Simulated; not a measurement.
# Single-point calculation of CsCl

CsCl (Pm-3m, 2 atoms in the cell), computed with DFT, r2SCAN, PAW with the program's default frozen-core files, scalar-relativistic; levels at fixed fractional wave vectors of a strained or displaced cell, no spin polarisation.

The structure derives from an entry of the Crystallography Open Database. It belongs to a series of runs on one base structure; here: under 7 GPa. Figures and captions count atoms from 1; the log counts them from 0 in places.

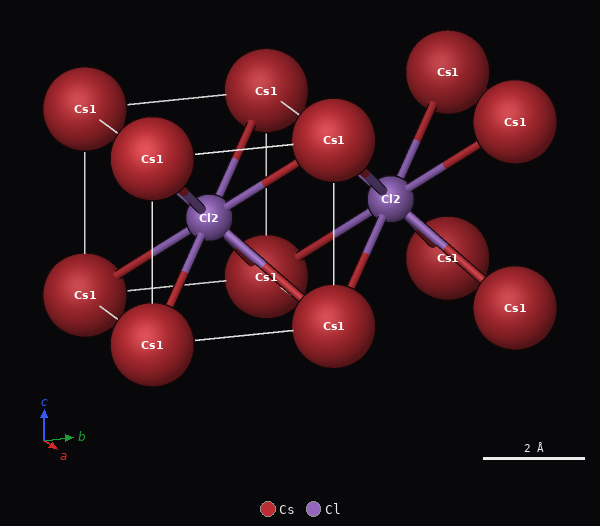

Fig. 1: The structure as given in the input (ball-and-stick view of the cell of the calculation, repeated 1 × 2 × 1, seen slightly off an axis; atoms are numbered from 1 in the order of the input). Near neighbours in the crystal (not all of them lie inside the picture): Cs has 8 Cl at 3.33 Å; Cl has 8 Cs at 3.33 Å.

Input
```yaml
crystal:
  lattice:
    - [3.85025405434, 0.0, 0.0]
    - [0.0, 3.85025405434, 0.0]
    - [0.0, 0.0, 3.85025405434]
  atoms:
    - { symbol: Cs, position: [0.0, 0.0, 0.0] }
    - { symbol: Cl, position: [0.5, 0.5, 0.5] }
kpoints:
  mp_grid: { grid: [6, 6, 6] }
scf:
  occupations: { method: fixed }
  convergence: { dr2_threshold: 1.0e-10 }
hamiltonian:
  xc: r2scan
  pseudopotentials: { kind: paw }
output:
  forces: true
  stress: true
  eigenstates:
    kpoints:
      - [0.0, 0.0, 0.0]
      - [0.0, 0.5, 0.5]
      - [0.5, 0.0, 0.5]
      - [0.5, 0.5, 0.0]
      - [-0.5, -0.5, -0.5]
      - [0.0, -0.5, 0.0]
      - [0.0, 0.0, -0.5]
      - [-0.5, 0.0, 0.0]
  eigenvalues: true
```

Run on 1 thread of Arm Neoverse V2, 24 GiB of memory available, shared host.

Run as:
```bash
dft run input.yaml --threads 1 --pin off --max-ram 3072MiB --backend cpu --events-out ev --progress --plain --runs-dir out
```

What the program printed
```
Engine: dft, aarch64-unknown-linux-gnu
Pseudopotentials: kind: paw
Pseudopotential: Cs, paw, valence charge 9, recommended cutoff 500 eV (meta_gga), Cs.paw
Pseudopotential: Cl, paw, valence charge 7, recommended cutoff 500 eV (meta_gga), Cl.paw
Functional definition: r2SCAN
  parameter k0 = 0.174
  parameter k1 = 0.065
  parameter a1 = 4.9479
  exchange = r2scan_x(k0 = k0, k1 = k1, a1 = a1)
  correlation = r2scan_c
Crystal: 2 atoms, lattice volume = 57.078 Å³
Basis set: ecut = 500 eV, 1419 PW (Γ), exchange–correlation on 120×120×120 points (64 copies of the dense FFT grid, shifted against one another)
Bands: 12, of which v1, the nominal top of the filled ones, is band 8 counted from 1 (7 counted from 0)
Symmetry: 48 space group operations
Space group: Pm-3m (ITA 221), of the structure as read, at distance tolerance 3.9e-5 Å
k-points: 20 of 216
Non-local potential: Cs, projectors of the file, l = 0: 3, l = 1: 2, l = 2: 2, l = 3: 2
Non-local potential: Cl, projectors of the file, l = 0: 2, l = 1: 2, l = 2: 2
PAW form: soft (Blöchl's): semilocal exchange-correlation on the pseudo side does not see the compensation charge
PAW frozen core: Cs, regenerated for the run's functional (the file was generated under x = pbe(κ = 0.804, μ = 0.2195149727645171), c = pbe(β = 0.06672455060314922))
PAW frozen core: Cl, regenerated for the run's functional (the file was generated under x = pbe(κ = 0.804, μ = 0.2195149727645171), c = pbe(β = 0.06672455060314922))
PAW one-centre angular grid: Cs, 302 points (default); XC on 160 Gauss nodes
PAW one-centre angular grid: Cl, 302 points (default); XC on 160 Gauss nodes
Initial density: superposition of atomic densities (neutral atoms: chi_scale 0, normalization atom), corrected by the library's trained network
Initial wavefunctions: pseudopotential atomic-orbital guess
Functional: x = r2scan, c = r2scan; τ floored in thin density (d = 2e-4 eV/Å³)
SCF iter   1: F=—  HF=-6773.672277 eV  |F-HF|=—  |Δ(HF+E_count)|=         —  Δρ=3.90e-3  dr2=6.34e-3  dr2_τ=3.00e-3  ethr=1.77e-3  ⟨swp⟩=5.5  Hψ=1379  notcnv=0  defer=35
preconditioner: auto → none  [insulator: Δε(μ)=5.603 eV  Ē_g=15.303 eV  n_scr=6 (ndim 8)  ℏωp=19.7 eV  f_vac=0.000  ε∞_Penn≈2.6]
SCF iter   2: F=—  HF=-6773.695450 eV  |F-HF|=—  |Δ(HF+E_count)|=   2.32e-2  Δρ=1.77e-3  dr2=9.65e-4  dr2_τ=6.50e-5  ethr=3.96e-5  ⟨swp⟩=2.5  Hψ=611  notcnv=0  defer=36
SCF iter   3: F=—  HF=-6773.695352 eV  |F-HF|=—  |Δ(HF+E_count)|=   9.84e-5  Δρ=2.93e-4  dr2=3.02e-5  dr2_τ=2.32e-6  ethr=6.03e-6  ⟨swp⟩=2.4  Hψ=438  notcnv=0  defer=37
SCF iter   4: F=—  HF=-6773.695359 eV  |F-HF|=—  |Δ(HF+E_count)|=   7.24e-6  Δρ=5.56e-5  dr2=2.99e-6  dr2_τ=2.08e-7  ethr=1.89e-7  ⟨swp⟩=2.3  Hψ=388  notcnv=0  defer=37
SCF iter   5: F=—  HF=-6773.695354 eV  |F-HF|=—  |Δ(HF+E_count)|=   5.32e-6  Δρ=1.47e-5  dr2=1.27e-7  dr2_τ=1.36e-8  ethr=1.87e-8  ⟨swp⟩=2.0  Hψ=392  notcnv=0  defer=16
SCF iter   6: F=—  HF=-6773.695355 eV  |F-HF|=—  |Δ(HF+E_count)|=   1.21e-6  Δρ=4.27e-6  dr2=1.17e-8  dr2_τ=1.03e-9  ethr=7.93e-10  ⟨swp⟩=2.0  Hψ=369  notcnv=0  defer=7
SCF iter   7: F=-6773.695355 eV  HF=-6773.695355 eV  |F-HF|=4.18e-11  |Δ(HF+E_count)|=   1.02e-8  Δρ=2.77e-7  dr2=5.74e-11  dr2_τ=5.78e-12  ethr=1.00e-12  ⟨swp⟩=5.7  Hψ=1667  notcnv=0
SCF 1 converged in 7 iterations: F = -6773.695355 eV  dr2 = 5.74e-11
  greatest PAW one-centre occupation: 0.931 electrons in one spin orbital (limit 2), on the Cl atom at site 1 (counted from 0), in its partial waves of l = 0
```

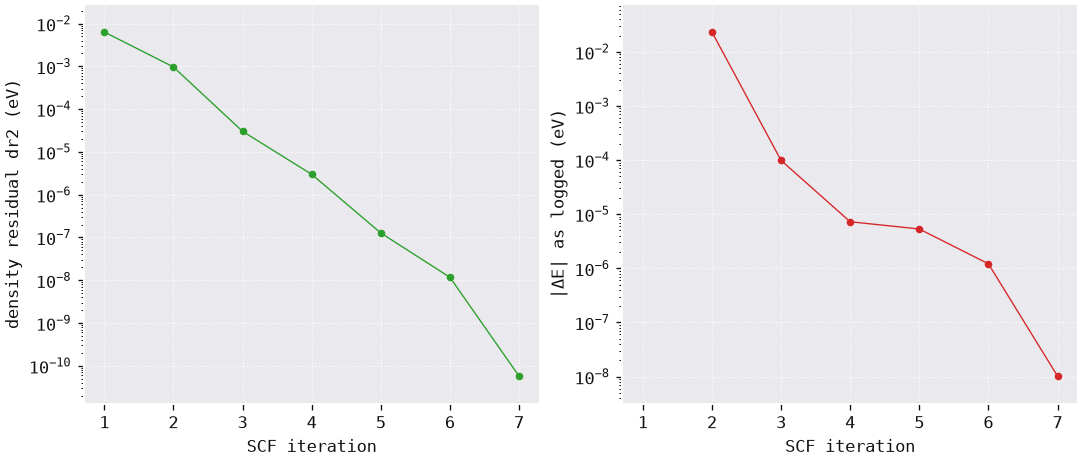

Fig. 2: Convergence of the self-consistent field: density residual dr2 and size of the energy change against the SCF iteration. The residual falls at every step.

```
NSCF: frozen V_eff on 8 k-points
SCF converged after 7 iterations
Free energy (F): -6773.695355 eV
Harris-Foulkes:  -6773.695355 eV  (|F-HF|=4.18e-11)
Internal energy: -6773.695355 eV  (E = F + TS)
E sigma→0 (E₀):  -6773.695355 eV
Fermi energy:    4.706115 eV
--- Per-component energies (eV) ---
  E_band       = -30.778277
  E_kinetic    = 308.080418
  E_local      = -343.520836  (includes V_loc(G=0)·N_el)
  E_nonlocal   = 57.784508
  E_hartree    = 112.311731
  E_xc         = -269.680612
  E_vxc        = -276.082157  (∫ρ·V_xc dr)
  E_paw        = -5759.903493  (= ΣΔE_a)
  E_vpaw       = -15.074180  (= ΣTr[D̂ρ^β])
  E_aug_tail   = 0.000036  (compensation charges beyond the density's cutoff)
  E_vtau       = 13.410445  (kinetic-family band-sum trace: ∫τ·v_τ [+ j·A + Jᵃ·Aᵃ] dr)
  E_ewald      = -878.680578
  E_core_change = -0.086528  (= ΣΔE_core)
  E_smearing   = -0.000000  (= −TS)
  E_closure    = -0.000000  (closes the sum)
  Σ components = -6773.695355   (vs F -6773.695355, Δ=0.00e0)
--- Forces (eV/Å), atoms counted from 1 ---
  atom   1  Cs    -0.00000000    -0.00000000    -0.00000000
  atom   2  Cl     0.00000000     0.00000000     0.00000000
  max |Σ_I F_I| component: 3.45e-30 eV/Å
--- Stress (GPa, compression-positive) ---
        6.996238      -0.000000       0.000000
       -0.000000       6.996238       0.000000
        0.000000       0.000000       6.996238
  P = ⅓ Tr σ = 6.9962 GPa (69.962 kbar)
--- Band table (eV; the first three rows and the last of 20) ---
  k-point 0: bands = ["-15.0573", "-8.3657", "-0.9899", "-0.9899", "-0.9899", "4.7061", "4.7061", "4.7061", "10.2766", "10.2766", "11.9976", "16.0872"]
  k-point 1: bands = ["-15.0069", "-8.4120", "-1.1983", "-0.9163", "-0.9163", "4.2257", "4.5842", "4.5842", "10.5066", "11.1479", "12.7876", "15.8317"]
  k-point 2: bands = ["-14.9021", "-8.5172", "-1.5364", "-0.7587", "-0.7587", "3.4151", "4.3260", "4.3260", "11.1324", "13.0539", "14.5345", "15.0761"]
  k-point 19: bands = ["-14.5434", "-8.1512", "-1.8124", "-1.8124", "-1.8124", "2.9470", "2.9470", "2.9470", "14.8861", "14.8861", "14.8861", "17.1828"]
```

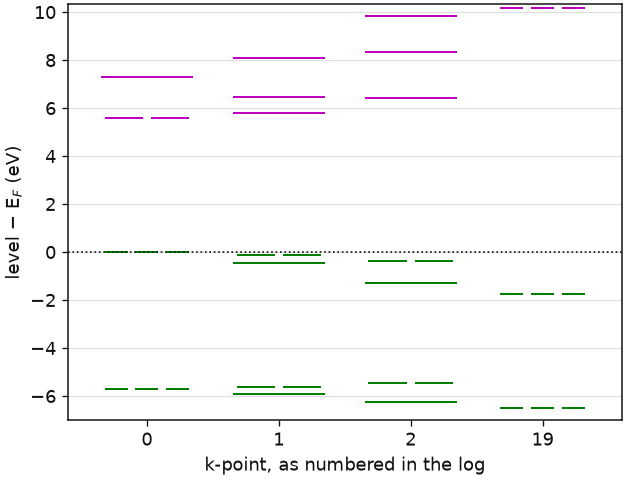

Fig. 3: Kohn–Sham levels near the Fermi level (dotted) at the few k-points that the log prints; levels within 0.02 eV of each other stand side by side. Among these points the highest filled and lowest empty levels are 5.57 eV apart, which is the gap on the mesh.

Key numbers

| quantity | value |
| --- | --- |
| outcome | converged |
| space group (tolerance 0.01 Å) | Pm-3m (221) |
| electrons treated | 16 |
| free energy | −6773.6954 eV |
| Fermi energy | 4.706 eV |
| gap on the k-point mesh | 5.57 eV |
| pressure | 7.00 GPa |
| largest force (length of the vector) | under 0.001 eV/Å |
| wall time | 4.2 s |
| peak memory | 0.41 GiB |

The cell is under a pressure of 7.0 GPa at this level, so it is not at its equilibrium volume.
